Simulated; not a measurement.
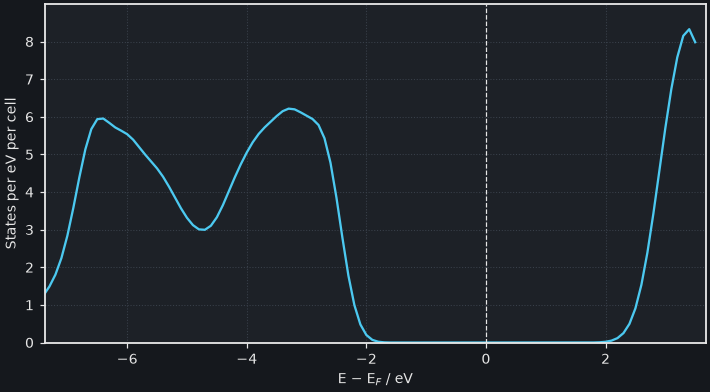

Density of states. Energies are counted from the Fermi level. The DOS curve is built from the levels of the k mesh with Gaussians 0.55 eV wide, which also blur the band edges; ripples of that width can come from the mesh.

System: HfO$_{2}$, space group P4_2/nmc, 6 atoms in the cell, relaxed with r2SCAN; a = 3.577 Å, c = 5.202 Å (tetragonal axes).

Method: PBE, built-in PAW set, no spin polarisation, no spin-orbit coupling, 8×8×6 k mesh, 420 eV cutoff.

Metal or insulator, going by the density of states?

Answer. There is a gap; over the k points computed it is 4.73 eV (indirect; the smallest direct gap on the k mesh is 4.79 eV).

Spin-orbit coupling is left out, which matters for Hf. LDA, GGA and most meta-GGA functionals understate gaps. The cell is at 6 GPa in this functional. The usual form of HfO2 is monoclinic.

Timing: the PBE band structure behind this (6 atoms in its input) took 14 s of wall time on 4 threads of Intel Xeon at 2.5 GHz (Skylake/Cascade Lake), with a peak memory of 0.51 GiB. The host was shared with other jobs. The program was a development build.
